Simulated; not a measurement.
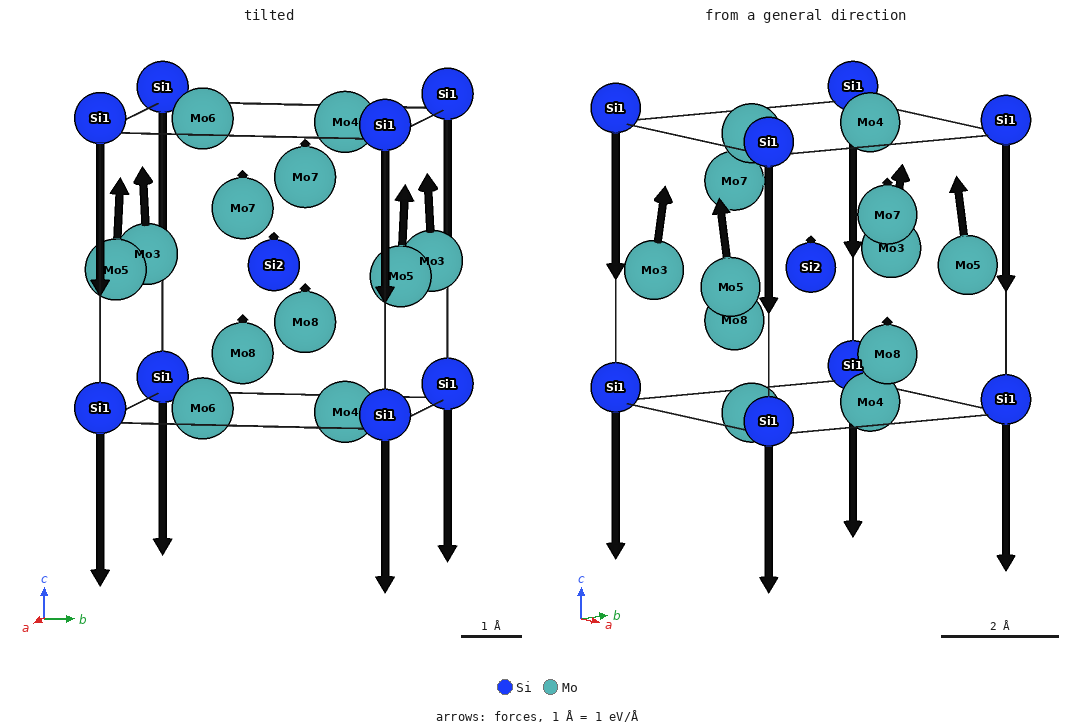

Shown here is a spheres-only view of the crystal, taken slightly off an axis and from a general direction. Atoms at the boundary of the simulation cell (the box) are drawn once for each face, edge or corner they touch. The arrows are the computed forces on the atoms.

System: SiMo3. Results below were computed with DFT PBEsol, scalar-relativistic, plane waves, PAW; the settings were a cutoff energy of 420 eV, k-grid 8×8×8, Gaussian smearing of 0.15 eV, no spin polarisation.

Could this be the end point of a relaxation?

No. The atoms still feel forces of up to about 2.6 eV/Å, far above a usual threshold of 0.01 to 0.03 eV/Å.

Which atom has the biggest force on it?

Si1, about 2.6 eV/Å.

It goes back to a structure as deposited in the Crystallography Open Database. The cell was then strained or its atoms displaced on purpose. It was the input of a calculation with the program.

The PBEsol single point behind this (8 atoms in its input) took 28 s of wall time on 2 threads of Intel Xeon Platinum 8488C (Sapphire Rapids), with a peak memory of 0.83 GiB. The host was shared, so the time is rough. The program was a development build.
